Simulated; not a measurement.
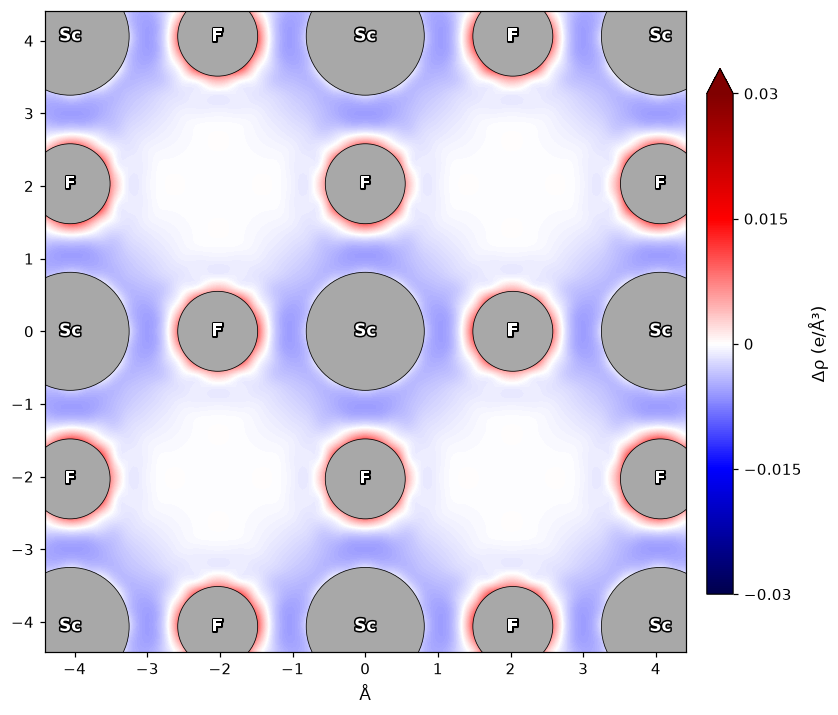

ScF₃. Difference of the valence pseudo-densities of two functionals at the same geometry, on the (001) plane of the calculation cell: PBE less PBEsol.

Both computed with an electronic-structure code (plane waves, PAW), on the same k-point mesh. Grey discs cover the atomic cores.

```yaml
crystal:
  lattice:
    - [4.06248, 0.00000, 0.00000]
    - [0.00000, 4.06248, 0.00000]
    - [0.00000, 0.00000, 4.06248]
  atoms:
    - { symbol: Sc, position: [0.00000, 0.00000, 0.00000] }
    - { symbol: F, position: [0.50000, 0.00000, 0.00000] }
    - { symbol: F, position: [0.00000, 0.50000, 0.00000] }
    - { symbol: F, position: [0.00000, 0.00000, 0.50000] }
```

What does the difference map show?

Answer. Against PBEsol, PBE gives a change of −0.006 e/Å³ at the midpoint of Sc–F.

Wall-clock times with 4 atoms in the input: PBE single point, 29 s; PBEsol single point, 30 s. They ran on one thread of Arm Neoverse V1. Each time covers all that its run computed. The hosts were shared, so the times are rough. The program was a development build.
